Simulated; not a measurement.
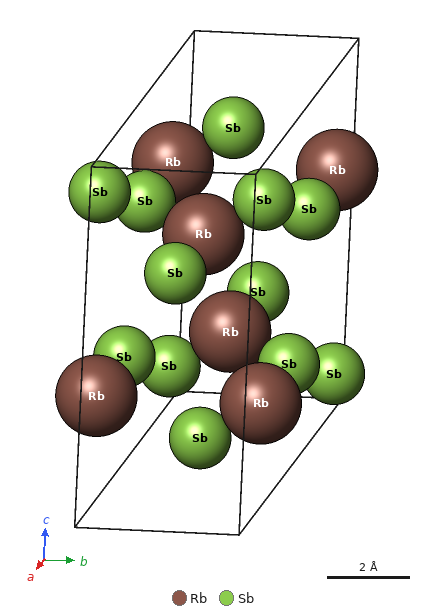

This spheres-only model is shown slightly off an axis. The edges of the conventional unit cell are marked.

RbSb$_{2}$, space group C2/m (No. 12), a = 13.723 Å, b = 4.098 Å, c = 8.844 Å, α = 90.00°, β = 104.56°, γ = 90.00°. The cell started as a structure listed in the Materials Project. The cell was then strained or its atoms displaced on purpose. It was run through an electronic-structure code as a DFT input.

This one geometry was computed with an electronic-structure code (DFT, plane waves, PAW) at three levels of theory: HSE06, PBE and r2SCAN. It was relaxed with r2SCAN and then strained.

### How does the band gap change with the level of theory?

PBE: a gap of 0.45 eV, indirect; r2SCAN: a gap of 0.68 eV, indirect; HSE06: a gap of 0.94 eV, indirect.

### Collect the results in a table.

| level | cutoff (eV) | k-mesh of the run's cell | gap (eV) | pressure (GPa) |
| --- | --- | --- | --- | --- |
| HSE06 | 420 | 4×4×2 | 0.94 | 0.6 |
| PBE | 420 | 6×6×4 | 0.45 | 1.4 |
| r2SCAN | 500 | 6×6×4 | 0.68 | 0.7 |

Gaps are taken on the k-mesh, the band path or extra points of each run.

Wall time of the runs with 6 atoms in the input: PBE single point, 11 s; r2SCAN single point, 25 s; HSE06 single point, 3.5 min. They ran on 4 threads of Arm Neoverse V1. This isn't a like-for-like benchmark. The hosts were shared with other jobs. The program was a development build.
